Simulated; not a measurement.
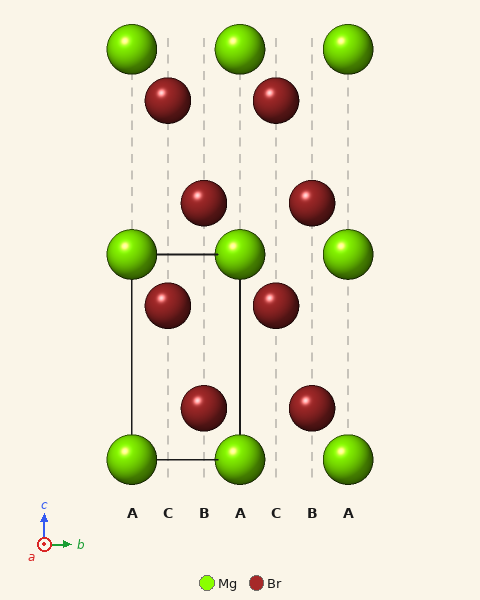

The picture looks along a close-packed row of the hexagonal mesh; c points upwards. The dashed lines mark the three columns A (0, 0), B (1/3, 2/3) and C (2/3, 1/3). The sequence starts with the first layer at or above the cell's origin.

MgBr2. Coordinates: a calculation's input that goes back to an entry of the Crystallography Open Database (an earlier step may have relaxed or displaced it).

Q: List the layers of one repeat.

A: Mg(A) – Br(B) – Br(C) (three layers in 6.26 Å).

Q: How are the Br layers alone stacked?

A: Br layers alone: BC, the hexagonal close-packed type.

Q: Which positions between or in the Br layers do the other atoms fill?

A: Mg: one octahedral site (per hexagonal cell). One of the two gaps between Br layers is empty, 3.13 Å wide.

Q: What short polytype symbol fits?

A: Polytype symbol 1T, the symbol of a layered MX2 polytype (number of slabs in the repeat and lattice).

Heights of the layers:

```tsv
layer	atoms (column)	height (Å)	to next (Å)
1	Mg(A)	0.00	1.56
2	Br(B)	1.56	3.13
3	Br(C)	4.70	1.56
```

A run of the r2SCAN single point behind this (3 atoms in its input) took 9.9 s of wall time on one thread of Arm Neoverse V2, with a peak memory of 0.56 GiB. The host was shared, so the time is rough. The program was a development build.
